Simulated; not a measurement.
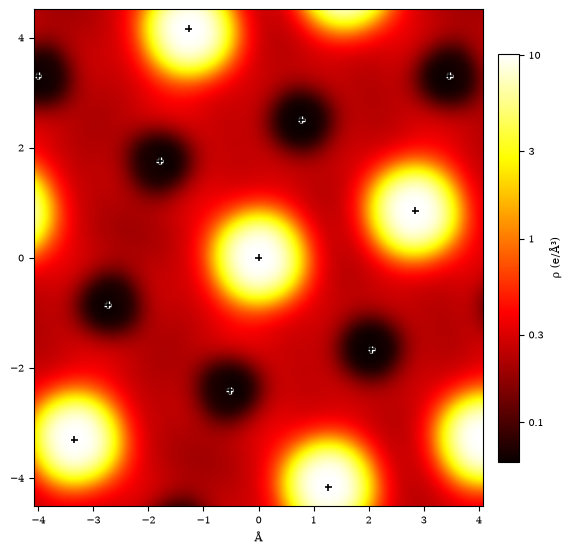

The valence electron density on a plane through atoms (crosses mark nuclei in the plane).

The calculation used an electronic-structure code, Kohn-Sham DFT of a periodic cell, PBE, built-in PAW.

Candidates:
A. Al$_{3}$Ru$_{2}$, a = 3.08 Å, b = 3.08 Å, c = 7.47 Å, α = 101.89°, β = 101.89°, γ = 90.00°. Space group P1; a structure from a database of computed crystals, not necessarily the ambient phase; changed on purpose from its base cell (atoms moved at random by about 0.05 A); not relaxed (largest force 1.0 eV/Å); computed pressure about 5 GPa in this cell.
B. BaTiO$_{3}$, a = 4.01 Å, b = 4.01 Å, c = 4.01 Å, α = 90.00°, β = 90.00°, γ = 90.00°. Space group P1; changed on purpose from its base cell (atoms moved at random by about 0.05 A); not relaxed (largest force 0.7 eV/Å).
C. BW, a = 3.10 Å, b = 3.16 Å, c = 4.53 Å, α = 110.44°, β = 90.00°, γ = 90.00°. Space group P1; a structure from a database of computed crystals, not necessarily the ambient phase; changed on purpose from its base cell (atoms moved at random by about 0.05 A); not relaxed (largest force 1.3 eV/Å); computed pressure about 6 GPa in this cell.

Which candidate gave the map?

Answer. Candidate A: Al$_{3}$Ru$_{2}$ on the (11̄0) plane of the conventional cell, which holds Ru and Al. Al–Ru (2.46 Å): the density is about 0.46 e/Å³ at the midpoint. Al–Al (2.67 Å): ρ is about 0.25 e/Å³ halfway.

Run times: 3 timed runs behind this (PBE single point; inputs of 4 to 5 atoms) took 21 s to 2.8 min of wall time each, on 2 threads of Arm Neoverse N1 or Arm Neoverse V1. Launch command: `dft run input.yaml --threads 2 --pin off --max-ram 5120MiB --backend cpu --events-out ev --progress --plain --runs-dir out`. The hosts were shared with other jobs. The program was a development build.
